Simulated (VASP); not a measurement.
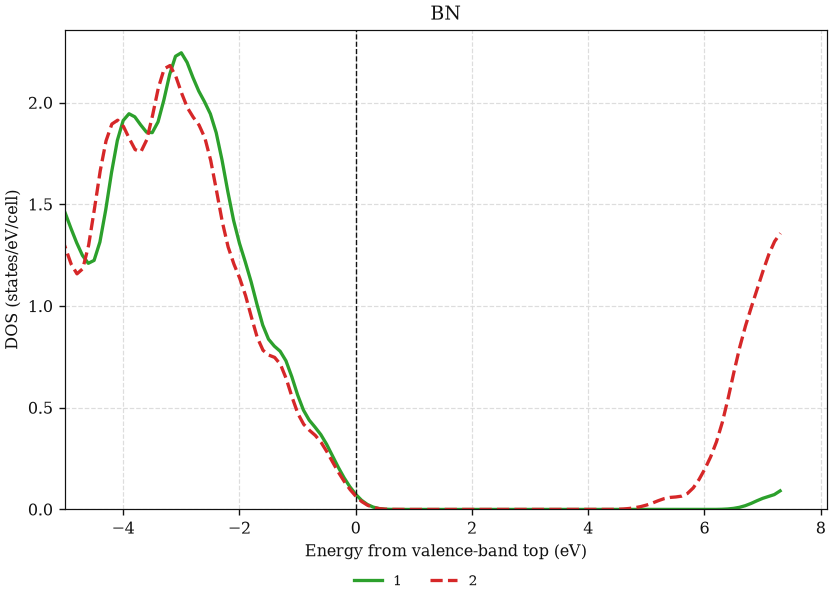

Total densities of states of wurtzite BN, space group P6_3mc (No. 186), 4 atoms in the cell (a = 2.554 Å, c = 4.227 Å (hexagonal axes)), by two methods on the same cell. The DOS curves are built from the levels of the k mesh with Gaussians 0.55 eV wide, which also blur the band edges; ripples of that width can come from the mesh. Each is counted from its own valence-band top.

### Which curve is which? The methods: TB-mBJ, PBEsol.

1 is TB-mBJ; 2 is PBEsol. TB-mBJ gives a gap of 6.70 eV and PBEsol gives a gap of 4.97 eV.

Settings. TB-mBJ: VASP PAW PBE potentials, release 64 (N, B), no spin polarisation, no spin-orbit coupling, 12×12×6 k mesh, 520 eV cutoff, Gaussian smearing of 0.02 eV (VASP 6.6.1). PBEsol: VASP PAW PBE potentials, release 64 (N, B), no spin polarisation, no spin-orbit coupling, 12×12×6 k mesh, 520 eV cutoff, Gaussian smearing of 0.02 eV (VASP 6.6.1).

Gaps are the smallest over all k points computed. The PAW data sets were made with another functional. The usual form of BN is layered hexagonal. LDA, GGA and most meta-GGA functionals understate gaps. TB-mBJ: this is a model potential built to give gaps, with no total energy.

Wall time of the runs with 4 atoms in the input: PBEsol band structure, 66 s; TB-mBJ band structure, 2.5 min. They ran on one MPI rank of Intel Xeon Platinum 8259CL (Skylake/Cascade Lake). Launch command: `mpirun -np 1 vasp_std > vasp.out`. Each time covers all that its run computed. The hosts were shared with other jobs, which can slow a run.
